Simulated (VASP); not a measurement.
## Optical-spectrum calculation, with input and output: RhB (part 2 of 4)

RhB (P6₃/mmc, 4 atoms in the cell); Kohn-Sham DFT of a periodic cell, revTPSS, spin-orbit coupling, VASP PAW PBE potentials, materialsproject, no spin polarisation (VASP 6.6.1); cutoff 520 eV, 7×7×5 k-mesh, fermi-dirac of 0.1 eV. The structure derives from a Materials Project entry.

Geometry of the input (Å; fractional positions):
```
3.3771  0.0000  0.0000
-1.6885  2.9246  0.0000
0.0000  0.0000  4.0957
Rh 0.3333  0.6667  0.2500
Rh 0.6667  0.3333  0.7500
B  0.0000  0.0000  0.5000
B  0.0000  0.0000  0.0000
```

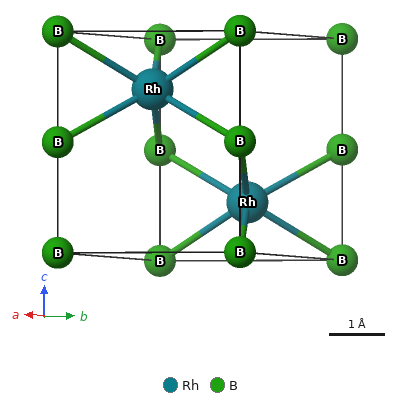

Figure 1. The input geometry (ball-and-stick view of the cell of the calculation, seen at an oblique angle).

Parts of OUTCAR, continued:
```
 k-point     2 :       0.1429    0.0000    0.0000
  band No.  band energies     occupation
      1     -38.9570      1.00000
      2     -38.9570      1.00000
      3     -38.8159      1.00000
      4     -38.8159      1.00000
      5     -35.2568      1.00000
      6     -35.2568      1.00000
      7     -35.1768      1.00000
      8     -35.1768      1.00000
      9     -35.1341      1.00000
     10     -35.1341      1.00000
     11     -34.8834      1.00000
     12     -34.8834      1.00000
     13      -1.2433      1.00000
     14      -1.2433      1.00000
     15       3.1663      1.00000
     16       3.1663      1.00000
     17       4.5429      1.00000
     18       4.5429      1.00000
     19       5.1999      1.00000
     20       5.1999      1.00000
     21       6.0102      1.00000
     22       6.0102      1.00000
     23       6.5493      1.00000
     24       6.5493      1.00000
     25       7.0847      1.00000
     26       7.0847      1.00000
     27       7.2869      1.00000
     28       7.2869      1.00000
     29       7.9052      1.00000
     30       7.9052      1.00000
     31       8.9525      1.00000
     32       8.9525      1.00000
     33       9.0651      1.00000
     34       9.0651      1.00000
     35       9.9907      0.99996
     36       9.9907      0.99996
     37      11.5914      0.00258
     38      11.5914      0.00258
     39      15.0395      0.00000
     40      15.0395      0.00000
     41      15.4520      0.00000
     42      15.4520      0.00000
     43      17.3942      0.00000
     44      17.3942      0.00000
     45      17.9714      0.00000
     46      17.9714      0.00000
     47      18.0127      0.00000
     48      18.0127      0.00000

 k-point     3 :       0.2857    0.0000    0.0000
  band No.  band energies     occupation
      1     -38.9465      1.00000
      2     -38.9465      1.00000
      3     -38.8422      1.00000
      4     -38.8422      1.00000
      5     -35.2612      1.00000
      6     -35.2612      1.00000
      7     -35.1921      1.00000
      8     -35.1921      1.00000
      9     -35.1193      1.00000
     10     -35.1193      1.00000
     11     -34.9205      1.00000
     12     -34.9205      1.00000
     13      -0.3944      1.00000
     14      -0.3944      1.00000
     15       3.6627      1.00000
     16       3.6627      1.00000
     17       4.3498      1.00000
     18       4.3498      1.00000
     19       4.8348      1.00000
     20       4.8348      1.00000
     21       5.7802      1.00000
     22       5.7802      1.00000
     23       6.0642      1.00000
     24       6.0642      1.00000
     25       6.3033      1.00000
     26       6.3033      1.00000
     27       7.2706      1.00000
     28       7.2706      1.00000
     29       8.4120      1.00000
     30       8.4120      1.00000
     31       9.2561      1.00000
     32       9.2561      1.00000
     33       9.8737      0.99999
     34       9.8737      0.99999
     35      12.0105      0.00004
     36      12.0105      0.00004
     37      12.2355      0.00000
     38      12.2355      0.00000
     39      12.4021      0.00000
     40      12.4021      0.00000
     41      13.0980      0.00000
     42      13.0980      0.00000
     43      16.6220      0.00000
     44      16.6220      0.00000
     45      18.4477      0.00000
     46      18.4477      0.00000
     47      19.3964      0.00000
     48      19.3964      0.00000

 k-point     4 :       0.4286    0.0000    0.0000
  band No.  band energies     occupation
      1     -38.9309      1.00000
      2     -38.9309      1.00000
      3     -38.8706      1.00000
      4     -38.8706      1.00000
      5     -35.2595      1.00000
      6     -35.2595      1.00000
      7     -35.2180      1.00000
      8     -35.2180      1.00000
      9     -35.0880      1.00000
     10     -35.0880      1.00000
     11     -34.9612      1.00000
     12     -34.9612      1.00000
     13       0.4271      1.00000
     14       0.4271      1.00000
     15       3.4530      1.00000
     16       3.4530      1.00000
     17       4.2235      1.00000
     18       4.2235      1.00000
     19       5.1513      1.00000
     20       5.1513      1.00000
     21       5.3695      1.00000
     22       5.3695      1.00000
     23       5.9264      1.00000
     24       5.9264      1.00000
     25       7.1058      1.00000
     26       7.1058      1.00000
     27       7.2726      1.00000
     28       7.2726      1.00000
     29       8.9709      1.00000
     30       8.9709      1.00000
     31       9.1545      1.00000
     32       9.1545      1.00000
     33      10.1236      0.99984
     34      10.1236      0.99984
     35      10.3477      0.99846
     36      10.3477      0.99846
     37      11.1131      0.23573
     38      11.1131      0.23573
     39      12.3324      0.00000
     40      12.3324      0.00000
     41      14.0971      0.00000
     42      14.0971      0.00000
     43      15.9234      0.00000
     44      15.9234      0.00000
     45      18.8947      0.00000
     46      18.8947      0.00000
     47      19.6402      0.00000
     48      19.6402      0.00000

 k-point     5 :       0.1429    0.1429    0.0000
  band No.  band energies     occupation
      1     -38.9500      1.00000
      2     -38.9500      1.00000
      3     -38.8343      1.00000
      4     -38.8343      1.00000
      5     -35.2605      1.00000
      6     -35.2605      1.00000
      7     -35.1857      1.00000
      8     -35.1857      1.00000
      9     -35.1258      1.00000
     10     -35.1258      1.00000
     11     -34.9095      1.00000
     12     -34.9095      1.00000
     13      -0.6491      1.00000
     14      -0.6491      1.00000
     15       3.7354      1.00000
     16       3.7354      1.00000
     17       4.1392      1.00000
     18       4.1392      1.00000
     19       5.0355      1.00000
     20       5.0355      1.00000
     21       5.8090      1.00000
     22       5.8090      1.00000
     23       6.1289      1.00000
     24       6.1289      1.00000
     25       6.4809      1.00000
     26       6.4809      1.00000
     27       7.1284      1.00000
     28       7.1284      1.00000
     29       8.2528      1.00000
     30       8.2528      1.00000
     31       9.2225      1.00000
     32       9.2225      1.00000
     33       9.6957      1.00000
     34       9.6957      1.00000
     35      11.6667      0.00121
     36      11.6667      0.00121
     37      12.0542      0.00003
     38      12.0542      0.00003
     39      13.1429      0.00000
     40      13.1429      0.00000
     41      13.4628      0.00000
     42      13.4628      0.00000
     43      16.8421      0.00000
     44      16.8421      0.00000
     45      18.2834      0.00000
     46      18.2834      0.00000
     47      19.2738      0.00000
     48      19.2738      0.00000

 [... the levels of 18 k-points are left out ...]

 k-point    24 :       0.2857    0.2857    0.4000
  band No.  band energies     occupation
      1     -38.9097      1.00000
      2     -38.9097      1.00000
      3     -38.9009      1.00000
      4     -38.9009      1.00000
      5     -35.2915      1.00000
      6     -35.2915      1.00000
      7     -35.2410      1.00000
      8     -35.2410      1.00000
      9     -35.0298      1.00000
     10     -35.0298      1.00000
     11     -34.9754      1.00000
     12     -34.9754      1.00000
     13       1.2957      1.00000
     14       1.2957      1.00000
     15       2.0586      1.00000
     16       2.0586      1.00000
     17       4.7232      1.00000
     18       4.7232      1.00000
     19       5.0721      1.00000
     20       5.0721      1.00000
     21       6.6988      1.00000
     22       6.6988      1.00000
     23       6.7787      1.00000
     24       6.7787      1.00000
     25       6.9412      1.00000
     26       6.9412      1.00000
     27       7.9688      1.00000
     28       7.9688      1.00000
     29       8.7658      1.00000
     30       8.7658      1.00000
     31       8.8622      1.00000
     32       8.8622      1.00000
     33       9.0146      1.00000
     34       9.0146      1.00000
     35       9.1114      1.00000
     36       9.1114      1.00000
     37      12.1480      0.00001
     38      12.1480      0.00001
     39      12.3834      0.00000
     40      12.3834      0.00000
     41      13.5962      0.00000
     42      13.5962      0.00000
     43      14.2480      0.00000
     44      14.2480      0.00000
     45      17.4559      0.00000
     46      17.4559      0.00000
     47      19.5821      0.00000
     48      19.5821      0.00000
 [bands above 48 left out]

------------------------ aborting loop because EDIFF is reached ----------------------------------------

  FORCE on cell =-STRESS in cart. coord.  units (eV):
  Direction    XX          YY          ZZ          XY          YZ          ZX
  --------------------------------------------------------------------------------------
  -------------------------------------------------------------------------------------
  Total       -0.4298509     -0.4298509     -0.5423314      0.0000000     -0.0000000      0.0000000
  in kB      -17.0251525    -17.0251525    -21.4801822      0.0000000     -0.0000000      0.0000000
  external PRESSURE =     -18.5101624 kB  Pullay stress =       0.0000000 kB

 VOLUME and BASIS-vectors are now :
 -----------------------------------------------------------------------------
  energy-cutoff  :      520.00
  volume of cell :       40.45
      direct lattice vectors                 reciprocal lattice vectors
     3.377070281  0.000000000  0.000000000     0.296114655  0.170961876  0.000000000
    -1.688535141  2.924628654  0.000000000     0.000000000  0.341923751  0.000000000
     0.000000000  0.000000000  4.095684860     0.000000000  0.000000000  0.244159410

 POSITION                                       TOTAL-FORCE (eV/Angst)
 -----------------------------------------------------------------------------------
     -0.00000      1.94975      1.02392        -0.000000      0.000000      0.000000
      1.68854      0.97488      3.07176         0.000000      0.000000      0.000000
      0.00000      0.00000      2.04784         0.000000      0.000000      0.000000
      0.00000      0.00000      0.00000        -0.000000      0.000000      0.000000
 -----------------------------------------------------------------------------------
    total drift:                                0.000000     -0.000000      0.000000

  FREE ENERGIE OF THE ION-ELECTRON SYSTEM (eV)
  ---------------------------------------------------
  free  energy   TOTEN  =        -4.0182418823 eV

  energy  without entropy=       -4.0079293886  energy(sigma->0) =       -4.01308564

 electrical conductivity sigma (Mega S m-1) (frequency dependency in vasprun.xml)
  --------------------------------------------------------------------------------------
       0.017       0.000       0.000
       0.000       0.017       0.000
       0.000      -0.000       0.014

  frequency dependent IMAGINARY DIELECTRIC FUNCTION (independent particle, no local field effects) density-density
     E(ev)      X         Y         Z        XY        YZ        ZX
  --------------------------------------------------------------------------------------------------------------
     0.00000    -0.00294    -0.00294    -0.00050     0.00000    -0.00000     0.00000
     1.06521     6.24170     6.24170    22.18580     0.00000     0.00000     0.00000
     2.13042    13.51655    13.51655     5.13435    -0.00000    -0.00000    -0.00000
     3.19562    36.21823    36.21823    10.24308     0.00000     0.00000     0.00000
     4.26083    13.63175    13.63175     5.00147     0.00000     0.00000     0.00000
     5.32604     9.55798     9.55798    15.50470     0.00000    -0.00000     0.00000
     6.39125     7.76943     7.76943     8.18127    -0.00000     0.00000     0.00000
     7.45646     7.25353     7.25353     7.82944     0.00000    -0.00000    -0.00000
     8.52167     5.07166     5.07166     3.85554    -0.00000    -0.00000    -0.00000
     9.58687     3.77695     3.77695     6.36728    -0.00000    -0.00000    -0.00000
    10.65208     3.95253     3.95253     7.24043     0.00000     0.00000     0.00000
    11.71729     2.27578     2.27578     6.46445     0.00000    -0.00000    -0.00000
    12.78250     3.61743     3.61743     3.61049    -0.00000    -0.00000    -0.00000
    13.84771     4.01045     4.01045     3.33701     0.00000    -0.00000     0.00000
    14.91292     4.66373     4.66373     2.42745     0.00000     0.00000     0.00000
    15.97812     2.45113     2.45113     2.00216     0.00000    -0.00000    -0.00000
    17.04333     1.62718     1.62718     2.66131     0.00000    -0.00000     0.00000
    18.10854     1.35676     1.35676     2.42523    -0.00000    -0.00000    -0.00000
    19.17375     1.26353     1.26353     1.35324    -0.00000     0.00000     0.00000
    20.23896     1.06210     1.06210     0.79199     0.00000     0.00000     0.00000
    21.30416     1.10260     1.10260     0.77644     0.00000     0.00000     0.00000
    22.36937     1.30908     1.30908     0.88264    -0.00000     0.00000    -0.00000
    23.43458     1.00256     1.00256     0.52040     0.00000     0.00000     0.00000
    24.49979     0.82505     0.82505     0.60400     0.00000    -0.00000    -0.00000
    25.56500     0.74174     0.74174     0.55369     0.00000    -0.00000    -0.00000
    26.63021     0.60489     0.60489     0.93750     0.00000     0.00000    -0.00000
    27.69541     0.62634     0.62634     0.82607    -0.00000     0.00000     0.00000
    28.76062     0.42919     0.42919     0.80608    -0.00000     0.00000    -0.00000
    29.82583     0.52105     0.52105     1.01140    -0.00000     0.00000     0.00000
    30.89104     0.43206     0.43206     0.86582     0.00000     0.00000     0.00000
    31.95625     0.40709     0.40709     0.35167     0.00000     0.00000     0.00000
    33.02146     0.33758     0.33758     0.38057     0.00000     0.00000     0.00000
    34.08666     0.33708     0.33708     0.46495     0.00000     0.00000    -0.00000
    35.15187     0.42088     0.42088     0.30204     0.00000     0.00000     0.00000
    36.21708     0.39889     0.39889     0.34388    -0.00000    -0.00000     0.00000
    37.28229     0.33021     0.33021     0.24542    -0.00000    -0.00000     0.00000
    38.34750     0.34489     0.34489     0.23312    -0.00000    -0.00000     0.00000
    39.41270     0.28810     0.28810     0.36298     0.00000    -0.00000     0.00000
    40.47791     0.20674     0.20674     0.17870     0.00000     0.00000     0.00000
    41.54312     0.07678     0.07678     0.09149     0.00000    -0.00000     0.00000
    42.60833     0.05750     0.05750     0.04918    -0.00000     0.00000     0.00000
    43.67354     0.03803     0.03803     0.02557     0.00000     0.00000     0.00000
    44.73875     0.02766     0.02766     0.00824     0.00000     0.00000    -0.00000
    45.80395     0.01397     0.01397     0.01896     0.00000     0.00000     0.00000
    46.86916     0.26136     0.26136     0.26103    -0.00000     0.00000     0.00000
    47.93437     0.26761     0.26761     0.25941     0.00000     0.00000     0.00000
    48.99958     0.37885     0.37885     0.36609     0.00000     0.00000    -0.00000
    50.06479     0.16201     0.16201     0.10459     0.00000     0.00000    -0.00000
    51.13000     0.51219     0.51219     0.44832     0.00000     0.00000     0.00000
    52.19520     0.23280     0.23280     0.19540     0.00000    -0.00000    -0.00000
    53.26041     0.09480     0.09480     0.12204     0.00000     0.00000     0.00000
    54.32562     0.10637     0.10637     0.11975     0.00000     0.00000    -0.00000
    55.39083     0.10046     0.10046     0.13248     0.00000     0.00000     0.00000
    56.45604     0.09979     0.09979     0.17265    -0.00000    -0.00000    -0.00000
    57.52124     0.06894     0.06894     0.08089    -0.00000     0.00000     0.00000
    58.58645     0.09949     0.09949     0.13727     0.00000     0.00000     0.00000
    59.65166     0.12475     0.12475     0.05665     0.00000    -0.00000     0.00000
    60.71687     0.07515     0.07515     0.04259     0.00000     0.00000     0.00000
    61.78208     0.02825     0.02825     0.05482    -0.00000    -0.00000     0.00000
    62.84729     0.09229     0.09229     0.05997     0.00000     0.00000    -0.00000
    63.91249     0.03552     0.03552     0.03066     0.00000     0.00000    -0.00000
    64.97770     1.33006     1.33006     0.52470     0.00000    -0.00000     0.00000
    66.04291     0.02356     0.02356     0.02015     0.00000     0.00000     0.00000
    67.10812     0.01976     0.01976     0.01455     0.00000    -0.00000     0.00000
    68.17333     0.18438     0.18438     0.15623     0.00000    -0.00000    -0.00000
    69.23853     0.02448     0.02448     0.02790     0.00000     0.00000    -0.00000
    70.30374     0.01813     0.01813     0.01488    -0.00000    -0.00000     0.00000
    71.36895     0.02064     0.02064     0.02426     0.00000     0.00000     0.00000
    72.43416     0.01153     0.01153     0.01361    -0.00000     0.00000     0.00000
    73.49937     0.01679     0.01679     0.02634     0.00000     0.00000     0.00000
    74.56458     0.01233     0.01233     0.01623     0.00000     0.00000     0.00000
    75.62978     0.00964     0.00964     0.01679     0.00000    -0.00000     0.00000
    76.69499     0.00906     0.00906     0.01104     0.00000    -0.00000     0.00000
    77.76020     0.01695     0.01695     0.02179    -0.00000     0.00000     0.00000
    78.82541     0.01399     0.01399     0.01694     0.00000     0.00000     0.00000
    79.89062     0.01631     0.01631     0.01813     0.00000    -0.00000     0.00000
    80.95583     0.00592     0.00592     0.00971    -0.00000     0.00000     0.00000
    82.02103     0.00838     0.00838     0.00718     0.00000     0.00000     0.00000
    83.08624     0.00725     0.00725     0.00812     0.00000    -0.00000     0.00000
    84.15145     0.00543     0.00543     0.00556     0.00000    -0.00000     0.00000
```

Run time: the VASP run behind this (4 atoms in its input) took 12 min (wall time) on one MPI rank of Intel Xeon 6975P-C (Granite Rapids). Launch command: `mpirun -np 1 vasp_ncl > vasp.out`. The host was shared with other jobs, which can slow a run.
